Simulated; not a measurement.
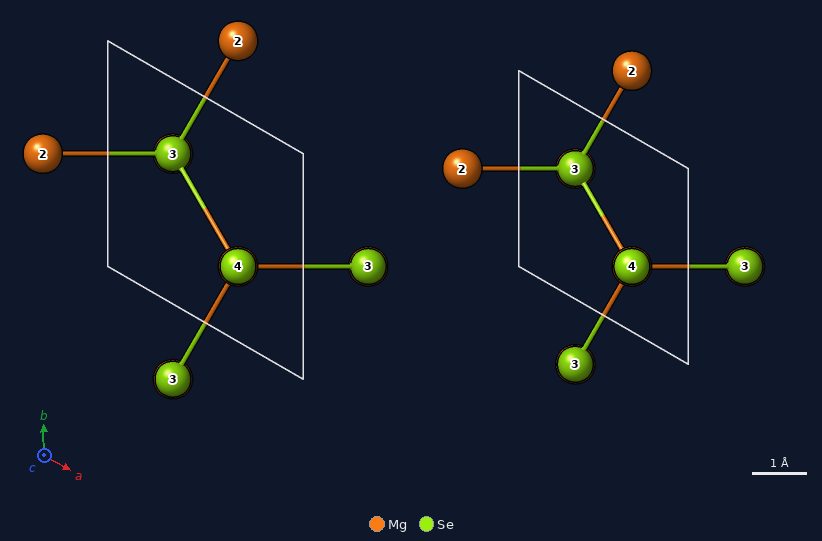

Two geometries of crystalline MgSe (a generated structure, set up in P6_3mc) (coarse preliminary run), drawn at one scale. One is the start of a relaxation, the other its converged end. A ball-and-stick model of the cell of the calculation, seen along the c axis.

Theory: DFT PBE, scalar-relativistic, plane waves, PAW. Settings: plane-wave cutoff 420 eV; k-point mesh 6 × 6 × 4; occupations gaussian; smearing width 0.1 eV; no spin polarisation; cell and atoms relaxed; force threshold 0.05 eV/Å; at most 60 steps.

Which one is relaxed?

The left one is the relaxed one. Case: Be → Mg, O → Se on all its sites, cell and atoms relaxed. After 4 accepted moves (5 points after the start) the energy has fallen by 924 meV per atom. Largest force component: 0.018 eV/Å at the start, 0.0005 eV/Å at the end. The pressure goes from 45.34 to 0.35 GPa. The SCF was repeated once at an unchanged geometry on a basis and grid sized afresh for the cell, which shifted the energy by 8.2 meV per atom at most. The atoms keep their places relative to the cell (all moves are under 0.005 Å). Cell: a = b 3.685 → 4.245 Å (+15.2 %), c 5.985 → 6.851 Å (+14.5 %). Volume +52.0 %. Some distances before and after: Mg–Se 2.250 → 2.588 Å. The space group stays P6_3mc (No. 186). Cost: 33 s on 1 thread of Arm Neoverse V1, on a shared host, peak memory 0.35 GiB.
